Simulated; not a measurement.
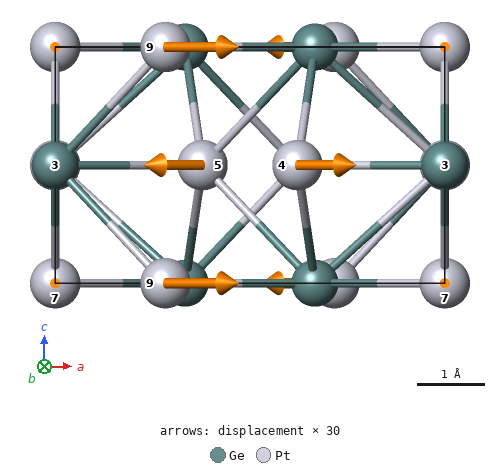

This is a relaxation of solid GePt$_{2}$ (set up in P-62m) (coarse preliminary run). The starting structure is drawn; orange arrows show the displacements (the part carried along by the change of the cell is left out), 30 times their true length.

Style: ball-and-stick. Shown: the cell of the calculation, along the b axis.

Computed with an electronic-structure code, DFT PBE, scalar-relativistic, plane waves, PAW.

Input file:
```yaml
crystal:
  lattice:
    - [6.74398707, 0.0, 0.0]
    - [-3.37199354, 5.84046413, 0.0]
    - [0.0, 0.0, 3.5409627]
  atoms:
    - { symbol: Ge, position: [0.66666667, 0.33333333, 0.0] }
    - { symbol: Ge, position: [0.33333333, 0.66666667, 0.0] }
    - { symbol: Ge, position: [0.0, 0.0, 0.5] }
    - { symbol: Pt, position: [0.62181239, 0.0, 0.5] }
    - { symbol: Pt, position: [0.37818761, 0.37818761, 0.5] }
    - { symbol: Pt, position: [0.0, 0.62181239, 0.5] }
    - { symbol: Pt, position: [0.0, 0.2830725, 0.0] }
    - { symbol: Pt, position: [0.7169275, 0.7169275, 0.0] }
    - { symbol: Pt, position: [0.2830725, 0.0, 0.0] }
basis:
  ecutwfc: 420
kpoints:
  mp_grid: { grid: [3, 3, 6] }
hamiltonian:
  xc: pbe
scf:
  occupations: { method: gaussian, width: 0.1 }
  lower_state_search: "off"
output:
  forces: true
  stress: true
  eigenvalues: true
relax:
  adjacent_minimum: "off"
  f_tol: 0.04
  max_steps: 70
  cell: { stress_tol: 0.4 }
```

Run as
```bash
dft run input.yaml --threads 1 --pin off --max-ram 2560MiB --backend cpu --events-out ev --progress --plain --runs-dir out
```

Atoms of which element are displaced furthest, and by how much?

Answer. Platinum: up to 0.043 Å, against 0.000 Å for germanium.

What happened in the run?

Answer. The largest moves relative to the cell, 0.043 Å, are those of Pt7, Pt8 and Pt9. Pt9 goes along +a. Ge stays in place. The drawn cell changes as follows: a = b 6.744 → 6.872 Å (+1.9 %), c 3.541 → 3.486 Å (−1.6 %); the volume changes by +2.2 %. Some distances before and after: Ge3–Pt7 2.604 → 2.644 Å, Ge1–Pt4 2.757 → 2.781 Å, Ge1–Pt7 2.435 → 2.456 Å, Ge3–Pt4 2.550 → 2.565 Å. Among the angles between lasting bonds that change: Ge3–Pt8–Ge3 85.7° → 82.5°, Ge1–Pt4–Ge1 79.9° → 77.6°. The space group stays P-62m (No. 189). After 3 accepted moves (4 points after the start) the energy has fallen by 7.6 meV per atom. Largest force component: 0.039 eV/Å at the start, 0.032 eV/Å at the end. Pressure: 4.71 GPa at the start and −0.03 GPa at the end. At 1 point the geometry stayed and the basis and grid were re-selected for the new cell (energy shift of 0.2 meV per atom at most each time). Cost: 76 s on 1 thread of Intel(R) Xeon(R) Processor @ 2.70GHz, on a shared host, peak memory 0.48 GiB.
